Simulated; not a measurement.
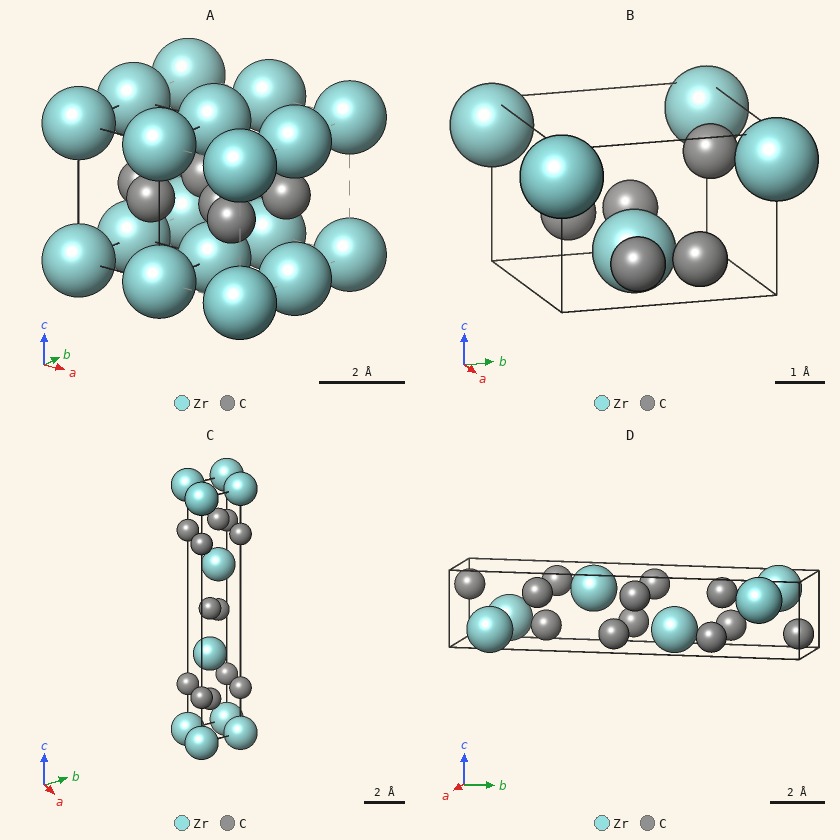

Four structures of ZrC$_{2}$, each relaxed to rest (conventional cells in solid outline, small ones repeated, each panel with its own scale). Method: DFT PBE, scalar-relativistic, plane waves, PAW, without spin polarisation.

Name the structure in each panel.

Answer. A: AlB₂ type, P6/mmm; B: 6 atoms a cell on a primitive orthorhombic lattice, Pmmn; C: 9 atoms a cell on a rhombohedral (trigonal R) lattice, R-3m; D: 12 atoms a cell on a base-centred orthorhombic lattice, Cmcm.

Which of these is lowest in energy, and how far above it do the others lie?

Answer. B, then C (+324 meV/atom), D (+352 meV/atom) and A (+713 meV/atom), energies at zero smearing.

Collect the results in a table.

Answer.
| panel | structure | E − E(lowest) (meV/atom) | volume (Å³/atom) | gap (eV) |
| --- | --- | --- | --- | --- |
| B | Pmmn | 0 | 12.4 | metal |
| C | R-3m | 324 | 9.7 | metal |
| D | Cmcm | 352 | 10.1 | metal |
| A | P6/mmm | 713 | 9.8 | metal |

Some of these may be structure types tried for this composition rather than known phases, and the most stable form need not be among them. Gaps are taken on the k-mesh, the band path or extra points of each run.

Timing: 4 timed runs behind this (PBE cell relaxation; inputs of 3 to 6 atoms) took 41 s to 3.7 min of wall time each, on one thread of various AMD EPYC, Arm Neoverse and Intel Xeon processors. Launch command of the longest: `dft run input.yaml --threads 1 --pin off --max-ram 2560MiB --backend cpu --events-out ev --progress --plain --runs-dir out`. The hosts were shared, and the program was a development build.
